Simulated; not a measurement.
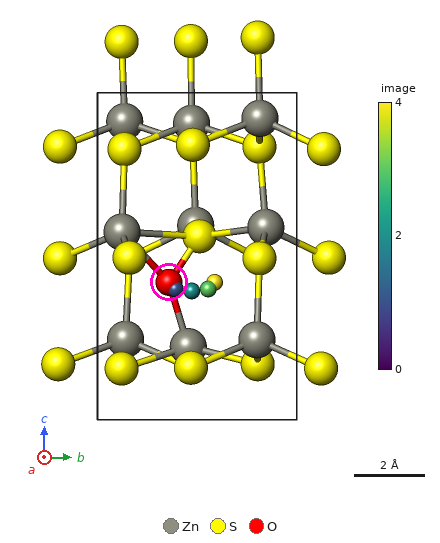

A nudged-elastic-band calculation for a defect cell of composition Zn9S9O (19 atoms in the cell). Images are numbered from 0 (start) to 4 (end). The start is drawn whole; smaller spheres mark the moving atoms (O) in the later images, joined by lines and coloured by the number of the image. The picture is a ball-and-stick view of the reduced simulation cell (origin moved), seen along the a axis. The moving atom is ringed, with any periodic copies. Lengths and directions refer to the drawn axes. Bonds to atoms that aren't drawn are left out.

These are results of DFT PBE, scalar-relativistic, plane waves, PAW, not measurements. Run with plane-wave cutoff 420 eV; k-point mesh 2 × 2 × 2; Gaussian smearing 0.02 eV; 3 movable images; climbing image.

**Describe the path and its energy.**

The O atom travels furthest, 1.32 Å from end to end, along [−1 2 0], on a path that bends up to 0.41 Å away from the straight line. At the highest image its nearest neighbour (S) is 1.61 Å away, against 1.66 Å at the start, and the surrounding atoms stand up to 0.19 Å off the mean of their end positions. The barrier is about 0.111 eV in both directions, with image 2 at the top; the ends have the same energy. The band converged in 9 iterations, with a climbing image at the top.

Limits of the set-up: the periodic images lie only 6.7 Å apart, so the values are limited by the cell's size.

The run took 3.1 min on 4 threads of Arm Neoverse V1 (shared host), peak memory 1.8 GiB.
